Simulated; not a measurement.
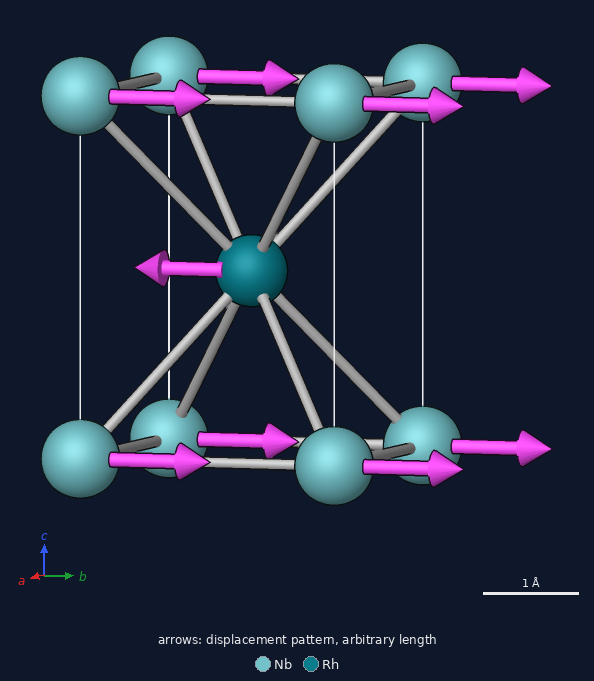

One vibrational mode of crystalline NbRh at the zone centre. Displacements are drawn as pink arrows; their common scale and sign are arbitrary. Style: ball-and-stick. Shown: the cell of the calculation, from a free direction.

These are results of DFT PBEsol, scalar-relativistic, plane waves, PAW, not measurements.

The input:
```yaml
crystal:
  lattice:
    - [2.8297140604, 0.0, 0.0]
    - [0.0, 2.8297140604, 0.0]
    - [0.0, 0.0, 3.8334927951]
  atoms:
    - { symbol: Nb, position: [0.0, 0.0, 0.0] }
    - { symbol: Rh, position: [0.5, 0.5, 0.5] }
basis:
  ecutwfc: 420
kpoints:
  mp_grid: { grid: [14, 14, 12] }
hamiltonian:
  xc: pbesol
scf:
  occupations: { method: fermi_dirac, width: 0.15 }
output:
  eigenvalues: true
phonons:
  method: dfpt
  eigenvectors: true
```

Run as
```bash
dft run input.yaml --threads 1 --pin off --max-ram 3072MiB --backend cpu --events-out ev --progress --plain --runs-dir out
```

The frequencies depend somewhat on the k-mesh and the smearing.

Q: Describe the mode and give its frequency.

A: This is the E_u mode (doubly degenerate; one member of the set is drawn) at 155 cm⁻¹, the lowest optical level, infrared-active by symmetry. The Nb sublattice moves against the Rh sublattice, along b; the kinetic energy is shared as Nb 53 %, Rh 47 %. In this calculation the crystal has no gap, so free carriers would screen its infrared response.

Timing: a run of the PBEsol phonon calculation behind this took 1.9 min of wall time on one thread of Arm Neoverse V1, with a peak memory of 0.98 GiB. The host was shared, and the program was a development build.
